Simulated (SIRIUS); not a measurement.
# A series of single points on Hf

System: Hf (1 atom in the cell).
Method: Kohn-Sham DFT of a periodic cell, PBEsol, dojo-sr-pbesol-0.4.1-standard, no spin polarisation (SIRIUS 7.10.0).

The 7 runs differ only in the geometry, by an even scaling of the cell at fixed fractional positions. The structure derives from an entry of the Crystallography Open Database.

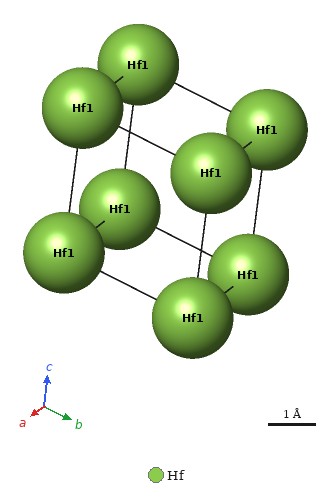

Figure 1. The structure of run 4 (spheres-only view of the cell of the calculation, seen slightly off an axis; atoms are numbered from 1 in the order of the input).

## Input of run 4
```
{
  "control": {
    "processing_unit": "cpu",
    "verbosity": 2,
    "num_bands_to_print": 13,
    "print_forces": true,
    "print_stress": true
  },
  "parameters": {
    "electronic_structure_method": "pseudopotential",
    "xc_functionals": ["XC_GGA_X_PBE_SOL", "XC_GGA_C_PBE_SOL"],
    "gk_cutoff": 7.7,
    "pw_cutoff": 15.4,
    "ngridk": [10, 10, 10],
    "shiftk": [0, 0, 0],
    "smearing": "fermi_dirac",
    "smearing_width": 0.0018374661,
    "num_bands": 13,
    "num_mag_dims": 0,
    "num_dft_iter": 100,
    "energy_tol": 1e-08,
    "density_tol": 1e-06
  },
  "iterative_solver": {
    "type": "davidson",
    "min_tolerance": 1e-09,
    "tolerance_scale": [0.1, 0.25]
  },
  "mixer": {
    "type": "anderson",
    "beta": 0.7,
    "max_history": 8
  },
  "settings": {
    "tol_ne": 1e-10,
    "pseudo_grid_cutoff": 6.5
  },
  "unit_cell": {
    "lattice_vectors": [
      [-0.57735026919, 0.57735026919, 0.57735026919],
      [0.57735026919, -0.57735026919, 0.57735026919],
      [0.57735026919, 0.57735026919, -0.57735026919]
    ],
    "lattice_vectors_scale": 5.9079484967,
    "atom_coordinate_units": "lattice",
    "atom_types": ["Hf"],
    "atom_files": {
      "Hf": "Hf.json"
    },
    "atoms": {
      "Hf": [
        [0.0, 0.0, 0.0]
      ]
    }
  }
}
```

Command:
```bash
upf_to_json Hf.upf
OMP_NUM_THREADS=1 sirius.scf --input=sirius.json --output=out.json --task=0
```

Lattice vectors (Å) and fractional positions of run 4:
```
  -1.805000    1.805000    1.805000
   1.805000   -1.805000    1.805000
   1.805000    1.805000   -1.805000
Hf  0.000000  0.000000  0.000000
```

Run 6 has the same physical settings and fractional positions; its lattice vectors (Å) are:
```
  -1.828753    1.828753    1.828753
   1.828753   -1.828753    1.828753
   1.828753    1.828753   -1.828753
```

## Results, with one run withheld

| run | volume per atom (Å³) | free energy per atom, from the lowest run given (meV) | pressure (GPa) |
| --- | --- | --- | --- |
| 1 | 22.112 | 0.00 | −3.33 |
| 2 | 22.582 | 12.69 | −5.30 |
| 3 | 23.052 | 30.90 | −7.09 |
| 4 | 23.523 | 54.12 | −8.72 |
| 5 | 23.993 | 81.89 | −10.18 |
| 6 | 24.464 | ? | ? |
| 7 | 24.934 | 149.31 | −12.71 |

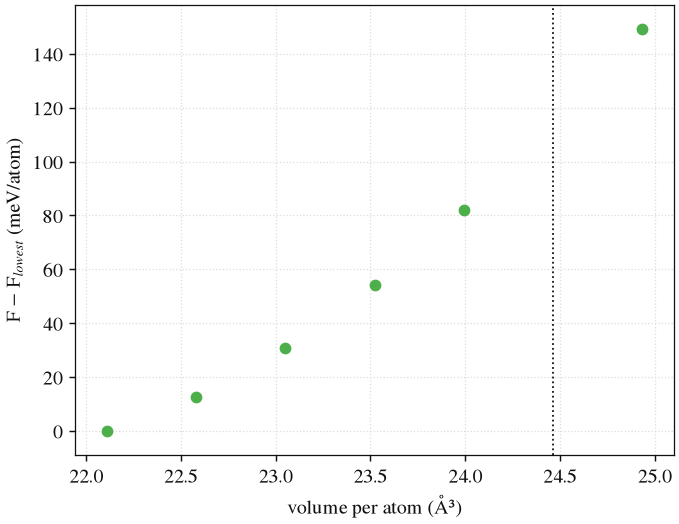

Figure 2. Free energy per atom of the runs given; the dotted line marks run 6.

What should run 6 give?

A cubic polynomial in V^(−2/3) (the Birch–Murnaghan form), fitted to the 6 runs given, misses them by at most 0.02 meV per atom. With x = V^(−2/3) − 0.12246 Å⁻², it reads F = 44.294 − 14414 x + 1.0166e+06 x² − 1.6412e+06 x³ (meV per atom). At run 6 it gives 113.77 meV per atom, and the run itself gives 113.74. The slope of the fit gives a pressure −dF/dV of −11.50 GPa there, and the run prints −11.51 GPa. The fit has no minimum inside this range.

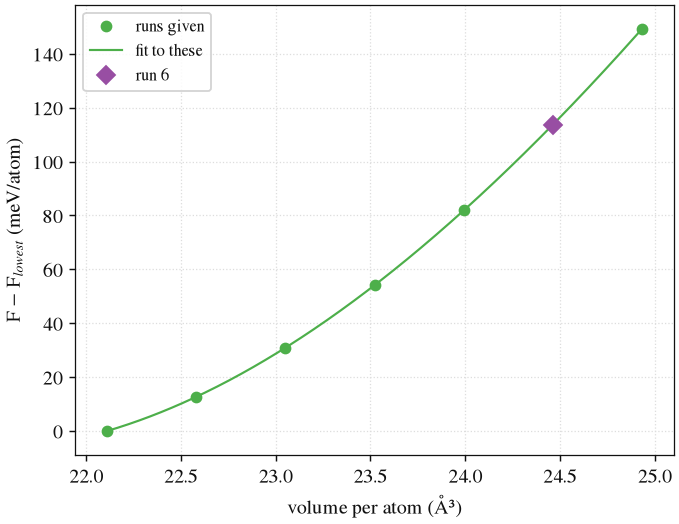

Figure 3. The fit and the withheld run.

## Some lines of the output (run 6)
```
[...]
[find] Total energy                   :     -56.37053033 (Ha),    -112.74106067 (Ry)
[find] Free energy (E-TS)             :     -56.37115361 (Ha),    -112.74230722 (Ry)
[find] Efermi                         :       0.46749743
[find] Total energy                   :     -56.37053049 (Ha),    -112.74106098 (Ry)
[find] Free energy (E-TS)             :     -56.37115382 (Ha),    -112.74230763 (Ry)
[find] Efermi                         :       0.46751135
[find] Total energy                   :     -56.37053053 (Ha),    -112.74106107 (Ry)
[find] Free energy (E-TS)             :     -56.37115386 (Ha),    -112.74230772 (Ry)
[find] Efermi                         :       0.46751181
[find] Free energy (E-TS)             :     -56.37115387 (Ha),    -112.74230774 (Ry)
[find] Efermi                         :       0.46751390
[find] Total energy                   :     -56.37053054 (Ha),    -112.74106108 (Ry)
[find] Efermi                         :       0.46751193
[find] Efermi                         :       0.46751206
```

Notes: Spin–orbit coupling is left out, which matters for Hf.

Timing: 7 timed runs behind this (PBEsol single point) needed 11 to 12 s of wall time each (median 11 s), on one thread of Arm Neoverse V2. The hosts were shared with other jobs, which can slow a run.
